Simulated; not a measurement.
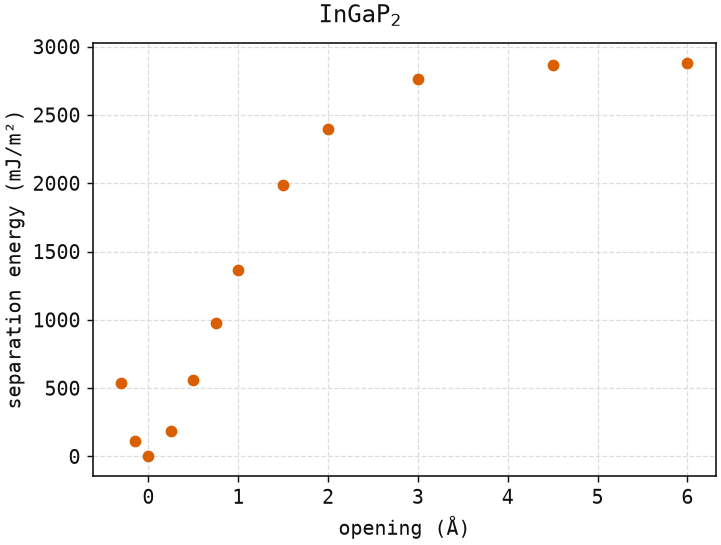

The picture above shows the separation energy against opening for InGaP₂, space group R3m (No. 160).

Cell as given: a = 3.999 Å, b = 3.999 Å, c = 19.686 Å, α = 90.00°, β = 90.00°, γ = 60.00°; 12 atoms.

Calculation: rigid opening of a crystal across a plane by lengthening cell vector c along the normal, one cut a cell, unrelaxed, by plane-wave density functional theory with PAW datasets, free energies less that of the undisturbed cell; scalar-relativistic. Level: PBEsol, no spin polarisation.

- wave cutoff: 420 eV
- k mesh: 8×8×2
- occupations: Gaussian
- smearing width: 0.05 eV
- k shift: (0, 0, 0) (mesh steps)
- start: relaxed
- height of the cut: 0 (fraction of cell vector c)

The numbers behind the figure:

| opening (Å) | separation energy (mJ/m²) |
| --- | --- |
| −0.30 | 539.7 |
| −0.15 | 109.3 |
| 0.00 | 0.0 |
| 0.25 | 185.7 |
| 0.50 | 561.0 |
| 0.75 | 975.8 |
| 1.00 | 1365.3 |
| 1.50 | 1988.5 |
| 2.00 | 2395.9 |
| 3.00 | 2766.2 |
| 4.50 | 2867.2 |
| 6.00 | 2883.8 |

Note: gap closes along the scan on a mesh chosen for the insulator.

Time and hardware: 12 of the runs behind this (PBEsol single point; inputs of 12 atoms) took 19 to 46 s of wall time each (median 24 s), on 2 threads of Arm Neoverse V1. Launch command: `dft run input.yaml --threads 2 --pin off --max-ram 5120MiB --backend cpu --events-out ev --progress --plain --runs-dir out`. The hosts were shared, and the program was a development build.
